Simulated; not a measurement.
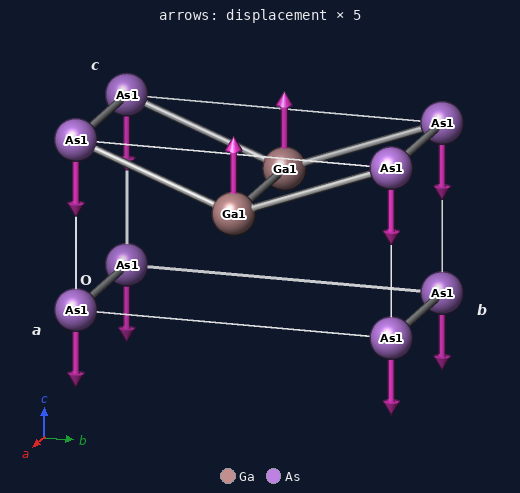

For GaAs, the input geometry of an electronic-structure calculation (not necessarily at equilibrium): the structure has space group No. 25, Pmm2, but lies close to a more symmetric one; the arrows, set on the atoms' surfaces, show each atom's displacement from its place in that idealised structure, magnified. Symmetry computed with spglib at a tolerance of 0.002 Å; standard conventional cell.

```
Ga As
1.0
     2.67506    0.00000    0.00000
     0.00000    5.26948    0.00000
     0.00000    0.00000    2.82210
Ga As
1 1
Direct
  0.00000 0.50000 0.64939
  0.00000 0.00000 0.00061
```

> Which is the most symmetric group that a search with looser tolerances finds (in steps up to 1 Å, at an angle tolerance of 8°, moving no atom by more than 0.6 Å)?

Pmmm (No. 47), orthorhombic, found at a tolerance of 0.85 Å. The actual group is a subgroup of index 2: the point group loses a factor 2 (mmm to mm2), and all translations are kept.

> How large is the distortion?

Largest displacements (atoms of each element counted in list order): Ga1 0.21 Å, As1 0.21 Å; root mean square 0.21 Å; the largest principal strain of the cell against the idealised metric is under 0.05 %.

The PBEsol single point behind this (2 atoms in its input) took 43 s on one thread (processor not recorded). Launch command: `dft run input.yaml --threads 1 --pin off --max-ram 1228MiB --backend cpu --events-out ev --progress --plain --runs-dir out`. The program was a development build.
